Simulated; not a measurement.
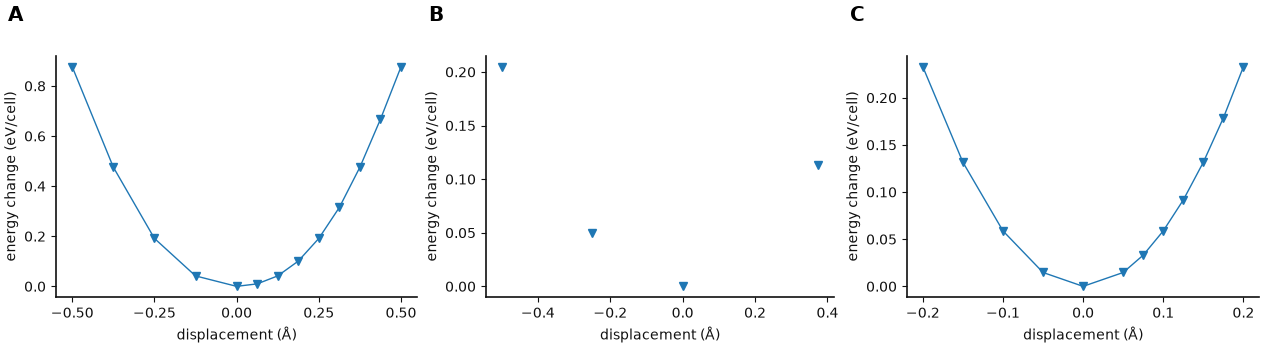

Each panel shows the energy change against displacement for one of these solids: BiTe, R-3m (No. 166), 33.7 Å³/atom, moved element Bi, direction [-0.5583, -0.32234, -0.76446]; HfN, Fm-3m (No. 225), 11.5 Å³/atom, moved element N, direction [0.0, -0.70711, -0.70711]; TaRu, P4/mmm (No. 123), 15.8 Å³/atom, moved element Ta, direction [0.0, 0.0, 1.0].

Method: all atoms of one element of a crystal moved along a line, all else fixed, by plane-wave density functional theory with PAW datasets, free energies less that of the undisturbed cell, pressure positive in compression; scalar-relativistic. Level: r2SCAN, no spin polarisation.

> Which panel belongs to which solid?

A is TaRu (energy change from 0.0000 eV/cell to 0.8765 eV/cell); B is BiTe (energy change from 0.0000 eV/cell to 0.2048 eV/cell); C is HfN (energy change from 0.0000 eV/cell to 0.2328 eV/cell).

For BiTe, limits of the calculation: reference crystal is not relaxed.

For HfN, limits of the calculation: no spin polarisation, a magnetic state may lie lower; reference crystal is not relaxed.

For TaRu, limits of the calculation: reference crystal is not relaxed.

Timing: 20 of the runs behind this (r2SCAN single point; inputs of 2 atoms) took 9.2 s to 3.8 min of wall time each (median 1.7 min), on one thread of AMD EPYC 7R43 (Zen 3) or Intel Xeon at 2.5 GHz (Skylake/Cascade Lake). The hosts were shared with other jobs. The program was a development build.
